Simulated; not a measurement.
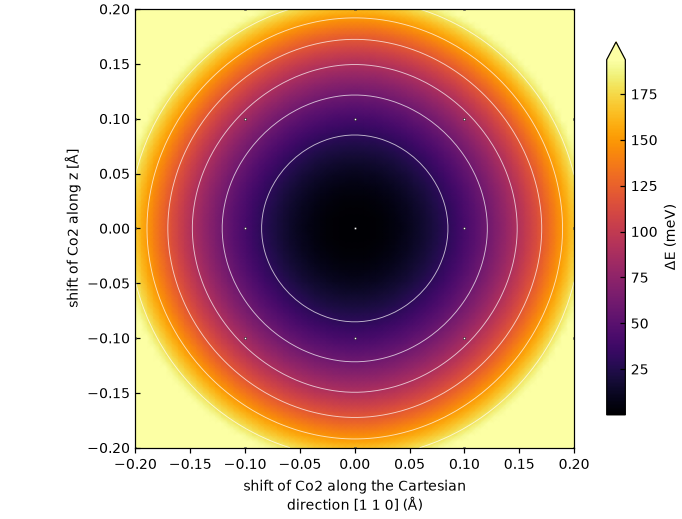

Energy landscape of AlCo (Pm-3m, No. 221; 2 atoms in the cell). 
- Atom Co2 is moved over a plane while all other atoms and the cell stay fixed (its periodic images move with it) (x, y and z along the cube axes).
- The first coordinate is: shift of Co2 along the Cartesian direction [1 1 0]; the second: shift of Co2 along z.
- Grid: 5 × 5 points; 9 points were computed and 16 follow by symmetry.
- Points are written as (first, second).
- Energies are in meV per cell, from the lowest grid point.
- The reference cell is the one listed in the database, not relaxed at this level.
- Computed with DFT PBE, scalar-relativistic, plane waves, PAW. Settings: cutoff 420 eV, k-mesh 16×16×16, gaussian smearing 0.15 eV, spin-polarised.

Drawn: a smooth colour map with a few white contour lines, dots at the grid points, one colour for all values above the top of the scale. Between grid points the surface is interpolated. 

**Where are the wells?**

The lowest grid point is at (0.0 Å, 0.0 Å). No other kind of well shows on this grid. The highest grid point, (−0.2 Å, −0.2 Å), lies 353 meV above the lowest. Near the minimum the well is nearly round, with a curvature of about 8.2 eV/Å².
